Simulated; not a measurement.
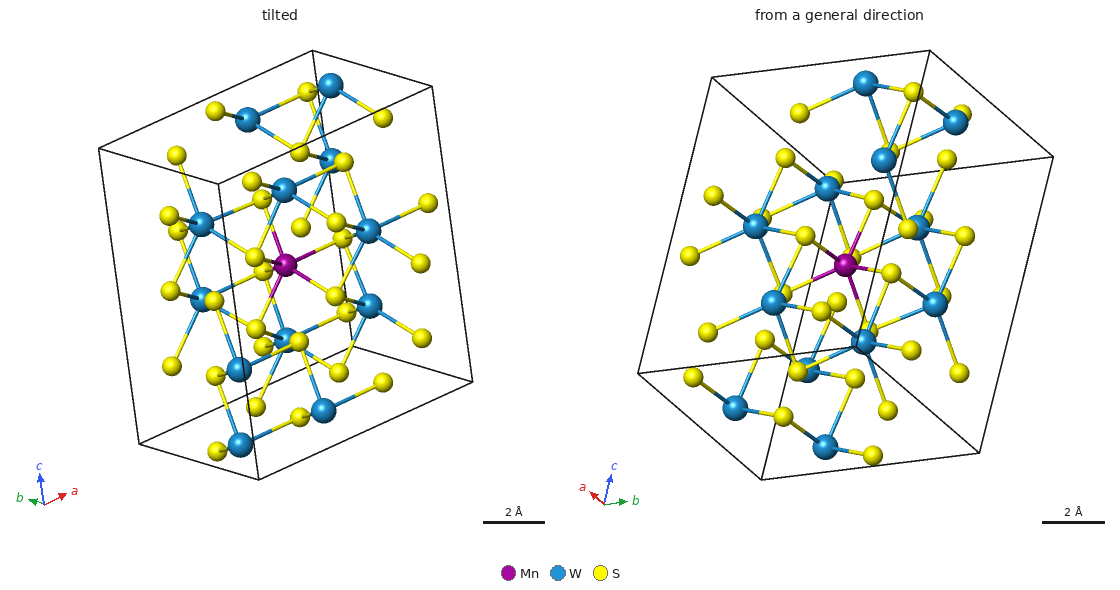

Crystal structure, ball-and-stick style, seen slightly off an axis and from a general direction. Lines trace the edges of the supercell. The host is WS2, in a cell of 39 sites, and the cell carries a charge of +1.

Describe the defect.

Manganese on a tungsten site (a substitutional impurity). It is bonded to six S in a trigonal prismatic arrangement at about 2.3 Å. Some metal-metal contacts may not be counted.

Results below were computed with DFT PBE, scalar-relativistic, plane waves, PAW; the settings were plane-wave cutoff 420 eV, 2×2×2 k-mesh, Gaussian smearing of 0.01 eV, collinear spins.

Is there a net moment in the defective cell?

No net moment in this solution.

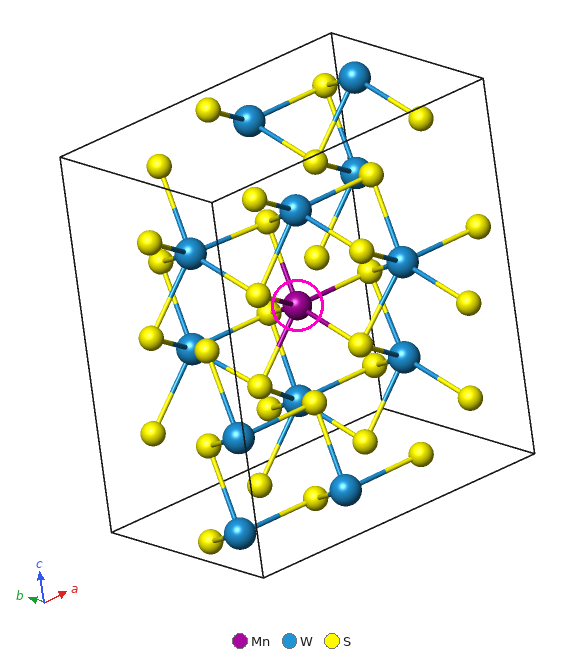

The same cell with a ring at the defect's site.

The atoms were relaxed in the host's cell with DFT PBE, scalar-relativistic, plane waves, PAW.

Run time: the PBE relaxation behind this (39 atoms in its input) needed 78 s of wall time on 4 threads of Intel Xeon 6975P-C (Granite Rapids), with a peak memory of 3.9 GiB. The machine was shared with other jobs. The program was a development build.
